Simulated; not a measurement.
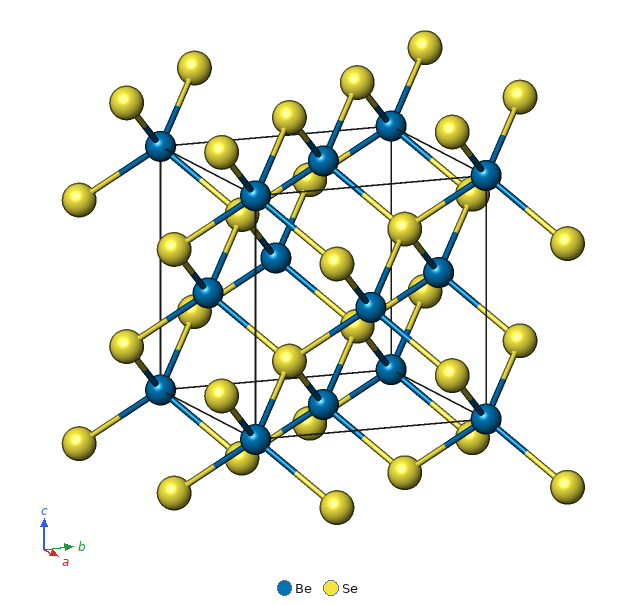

This ball-and-stick model is shown slightly off an axis. Lines trace the edges of the conventional unit cell. Some atoms of the next cells are drawn as well. Cell: a = 5.04 Å, b = 5.04 Å, c = 5.04 Å, α = 90.00°, β = 90.00°, γ = 90.00°.

Shown is a structure as deposited in the Crystallography Open Database, scaled to 98.2 % of the listed volume, as it stood before any relaxation. It went into a calculation with the program.

Notes on the structure:

Answer. The solid is BeSe. The structure has F-43m (No. 216) symmetry and a face-centred cubic lattice. Prototype: zinc blende (sphalerite type). Counting shared atoms by their share gives 4 Be, 4 Se, or 8 atoms. Each Be atom has four Se in a tetrahedral arrangement at about 2.2 Å around it. Each Se is bonded to four Be in a tetrahedral arrangement at about 2.2 Å. The bonds build a three-dimensional framework.

Setup: DFT, PAW plane waves, PBE; a cutoff energy of 420 eV, k-points about 0.24 Å⁻¹ apart, Fermi-Dirac smearing of 0.03 eV, no spin polarisation.

Classify it as metallic or gapped, with the value.

Answer. A semiconductor at this level, with a gap of 2.58 eV on the k-mesh.

State the Bader charges by element.

Answer. Be +1.58 e; Se -1.58 e.

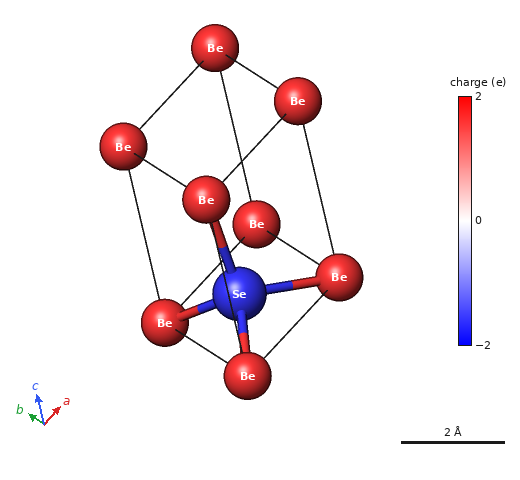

The atoms coloured by those charges. The run's cell of 2 atoms is drawn, so axes and origin can differ from the first picture.

Is the structure in equilibrium?

Answer. No. All forces vanish to within 0.01 eV/Å. The pressure is 7.1 GPa, so the cell would expand.

The run behind this (2 atoms in its input) took 18 s (wall time) on one thread (processor not recorded). The program was a development build.
